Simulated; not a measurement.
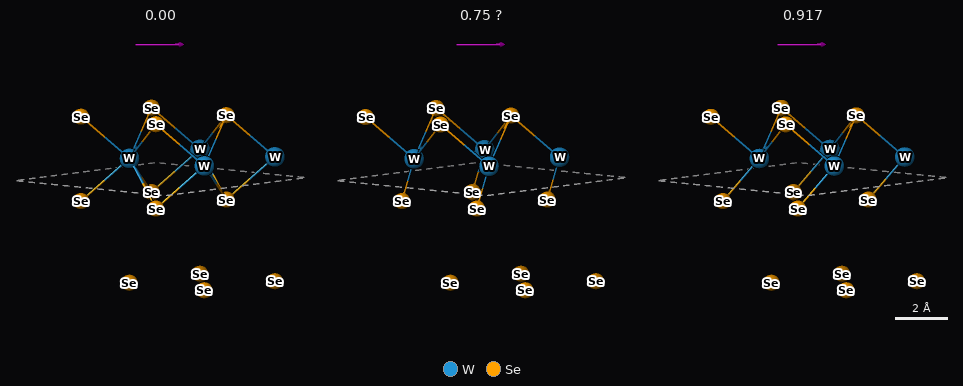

A scan of crystalline WSe2 (P6_3/mmc): the crystal above a cut along the (0 0 1) plane of the conventional cell (between a plane of Se below and one of W above, 1.67 Å apart) is slid rigidly by fractions of an in-plane lattice vector 5.67 Å long (a generalised stacking fault). One cut stands in each cell, which starts 13.2 Å high; nothing is relaxed, and the dashed outline marks the cut, the arrow on top the direction of slip. Style: ball-and-stick. Shown: the layers on both sides of the cut, from the side, nearly along the cut plane.

The calculation used DFT PBEsol, scalar-relativistic, plane waves, PAW. Settings: plane-wave cutoff 420 eV; k-point mesh 9 × 9 × 2; occupations gaussian; smearing width 0.05 eV; no spin polarisation. Energies (free energies at the smearing named) are counted from the relaxed crystal.

```tsv
slip (fraction of the lattice vector)	γ (mJ/m²)
0.0000	0
0.0833	1345
0.1667	3241
0.2500	2266
0.3333	1338
0.4167	2944
0.5000	8635
0.5833	16924
0.6667	21777
0.7500	?
0.8333	8432
0.9167	2053
```

### One row is withheld. What is its energy?

A straight line between the two neighbours gives 15104 mJ/m². A cubic through the four nearest rows (0.5833, 0.6667, 0.8333, 0.9167) gives, with Lagrange weights, (−0.1664)(16924) + (0.6664)(21777) + (0.6664)(8432) + (−0.1664)(2053) = 16974 mJ/m². The calculation gives 16896 mJ/m², so the cubic is 78 mJ/m² too high and the straight line 1792 mJ/m² too low, as the curve bends downwards here.

The whole profile:

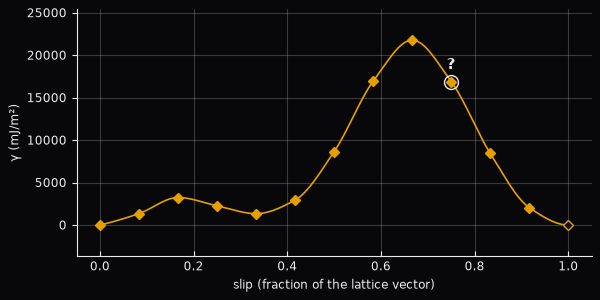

Limits of the set-up: layers or molecules are held without a dispersion correction, so any spacing between them is unreliable.

Run times: 12 of the runs behind this (PBEsol single point; inputs of 6 atoms) took 6.8 to 26 s of wall time each (median 17 s), on 2 threads of AMD EPYC 7R43 (Zen 3). Launch command: `dft run input.yaml --threads 2 --pin off --max-ram 5120MiB --backend cpu --events-out ev --progress --plain --runs-dir out`. The hosts were shared with other jobs. The program was a development build.
